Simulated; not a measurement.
CdTe: several calculations on one system

### Relaxation

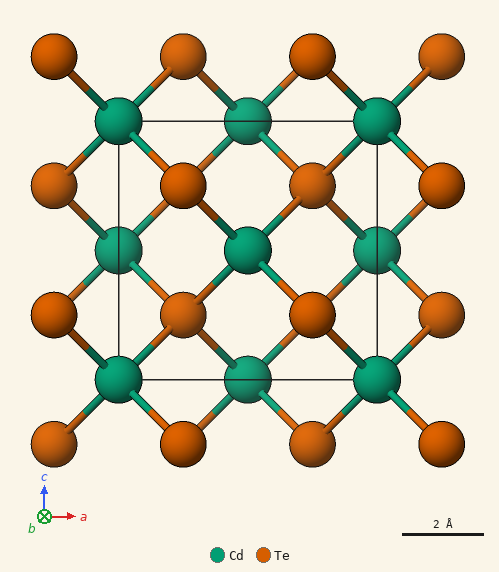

Starting structure of crystalline CdTe (set up in F-43m). Style: ball-and-stick. Shown: the conventional cell (4 times the calculation's cell), along the b axis. Lengths and directions refer to the drawn axes.

The calculation used DFT PBEsol, scalar-relativistic, plane waves, PAW.

Input file:
```yaml
crystal:
  lattice:
    - [0.0, 3.205, 3.205]
    - [3.205, 0.0, 3.205]
    - [3.205, 3.205, 0.0]
  atoms:
    - { symbol: Cd, position: [0.0, 0.0, 0.0] }
    - { symbol: Te, position: [0.75, 0.75, 0.75] }
basis:
  ecutwfc: 420
kpoints:
  mp_grid: { grid: [8, 8, 8] }
hamiltonian:
  xc: pbesol
scf:
  occupations: { method: gaussian, width: 0.02 }
output:
  forces: true
  stress: true
  eigenvalues: true
  write_density: true
  write_potential: true
  elf: true
  volumetric_format: npy
relax:
  adjacent_minimum: "off"
  f_tol: 0.005
  max_steps: 80
  cell: { stress_tol: 0.05 }
```

Launched with:
```bash
dft run input.yaml --threads 1 --pin off --max-ram 2560MiB --backend cpu --events-out ev --progress --plain --runs-dir out
```

Question: Predict the outcome.

Answer: Over 3 accepted moves (4 points after the start) the energy falls by 6.2 meV per atom. All forces vanish by symmetry, so only the cell relaxes. The pressure goes from 1.67 to 0.00 GPa. At 1 point the geometry stayed and the basis and grid were re-selected for the new cell (energy shift of 0.2 meV per atom at most each time). The atoms keep their places relative to the cell (all moves are under 0.005 Å). The drawn cell changes as follows: a = b = c 6.410 → 6.489 Å (+1.2 %); the volume changes by +3.8 %. Some distances before and after: Cd1–Te2 2.776 → 2.810 Å. The space group stays F-43m (No. 216).

The end point in the same view:

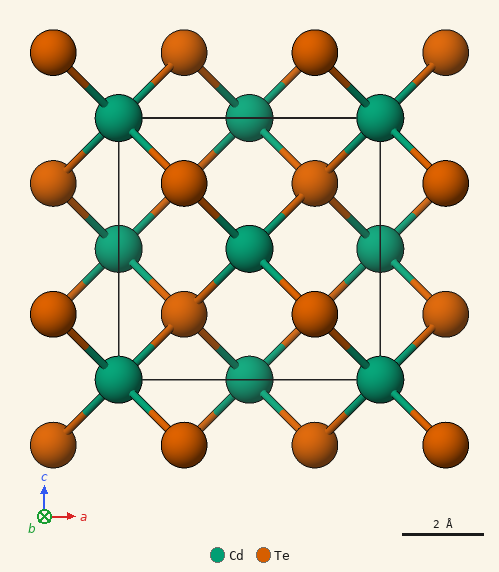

### Relaxation

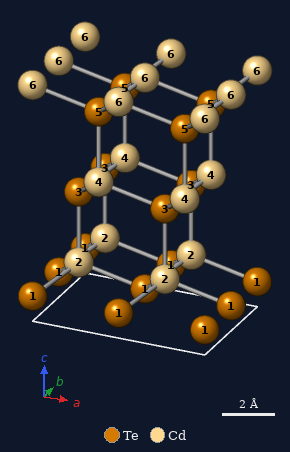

Starting structure of a slab of composition CdTe (cut from the F-43m phase). A ball-and-stick model of the 2 × 2 repeat of the cell, outlined in the plane, without the vacuum, seen slightly off an axis.

Case: (1 1 1) slab, atoms relaxed. The slab is the (1 1 1) face of CdTe.

These are results of DFT PBEsol, scalar-relativistic, plane waves, PAW, not measurements.

Input
```yaml
crystal:
  lattice:
    - [4.588658479, 0.0, 0.0]
    - [-2.2943292395, 3.9738948121, 0.0]
    - [0.0, 0.0, 23.429903908]
  atoms:
    - { symbol: Te, position: [0.0, 0.0, 0.3201037456] }
    - { symbol: Cd, position: [0.3333333333, 0.6666666667, 0.360080691] }
    - { symbol: Te, position: [0.3333333333, 0.6666666667, 0.4800115273] }
    - { symbol: Cd, position: [0.6666666667, 0.3333333333, 0.5199884727] }
    - { symbol: Te, position: [0.6666666667, 0.3333333333, 0.639919309] }
    - { symbol: Cd, position: [0.0, 0.0, 0.6798962544] }
basis:
  ecutwfc: 420
kpoints:
  mp_grid: { grid: [6, 6, 1] }
hamiltonian:
  xc: pbesol
scf:
  occupations: { method: gaussian, width: 0.05 }
output:
  forces: true
  eigenvalues: true
relax:
  adjacent_minimum: "off"
  f_tol: 0.02
  max_steps: 60
efield:
  axis: 3
  dipole_correction: true
  ramp_width: 0.04
```

Command:
```bash
dft run input.yaml --threads 1 --pin off --max-ram 2560MiB --backend cpu --events-out ev --progress --plain --runs-dir out
```

Q: Predict the outcome.

A: Over 3 accepted moves (4 points after the start) the energy falls by 0.190 eV per cell of the calculation. The largest force component goes from 0.84 to 0.0084 eV/Å. 1 step only repeated the SCF at the same geometry. The largest move relative to the structure's centre is that of Cd6, 0.25 Å along the normal (−c). By element the largest moves are Cd 0.25 Å, Te 0.17 Å. The cell stays as it was. Among the contacts that change: Cd4–Te5 2.810 → 3.046 Å, Cd2–Te3 2.810 → 3.021 Å, Te5–Cd6 2.810 → 2.699 Å, Te3–Cd4 2.810 → 2.752 Å. Among the angles between lasting bonds that change: Cd4–Te5–Cd6 109.5° → 101.0°, Cd6–Te5–Cd6 109.5° → 116.4°, Te5–Cd6–Te5 109.5° → 116.4°. The run took 27 s on 1 thread of AMD EPYC 9R45 96-Core Processor (Zen 5), on a shared host, peak memory 0.65 GiB.

History of the run:

```csv
step,"E − E(0), meV/atom","largest force component, eV/Å",note
0,0.00,0.8421,
1,-30.65,0.1407,
2,-31.42,0.0980,
3,-31.74,0.0084,
4,-31.74,0.0084,"same geometry, SCF repeated"
```

The end point in the same view:

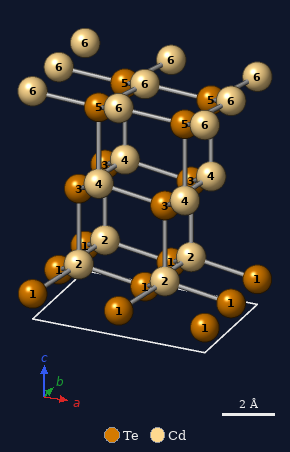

### A change

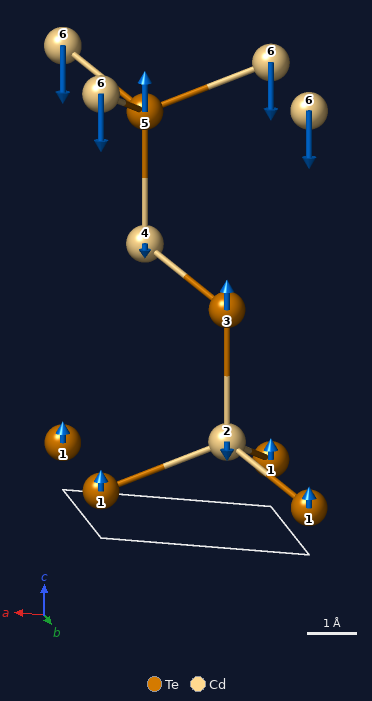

A (1 1 1) slab of CdTe as cut from the relaxed bulk. The blue arrows show how the atoms are displaced, magnified 5 times. Style: ball-and-stick. Shown: the cell of the calculation, outlined in the plane, without the vacuum, from a free direction.

The calculation used DFT PBEsol, scalar-relativistic, plane waves, PAW. Set-up: plane-wave cutoff 420 eV; occupations gaussian; no spin polarisation. The k-mesh is chosen for each cell (8×8×8, 6×6×1). Smearing widths differ between the runs.

> What was done to the structure, and with what result?

The atoms of the slab are relaxed at the bulk's in-plane cell. The surface energy (mean of the two faces) falls from 0.66 to 0.58 J/m². The top spacing, between the Cd and Te planes, goes from 0.94 to 0.51 Å (−45.0 %), the bottom one (Te to Cd) from 0.94 to 0.76 Å (−18.5 %). The work function of the top face goes from 2.77 to 2.54 eV. The cell stays as it was. The largest move relative to the structure's centre is that of Cd6, 0.25 Å along the normal (−c). Largest moves by element: Cd 0.25 Å, Te 0.17 Å. Among the bonded contacts that change: Cd–Te 2.810 → 2.699 to 3.046 Å.
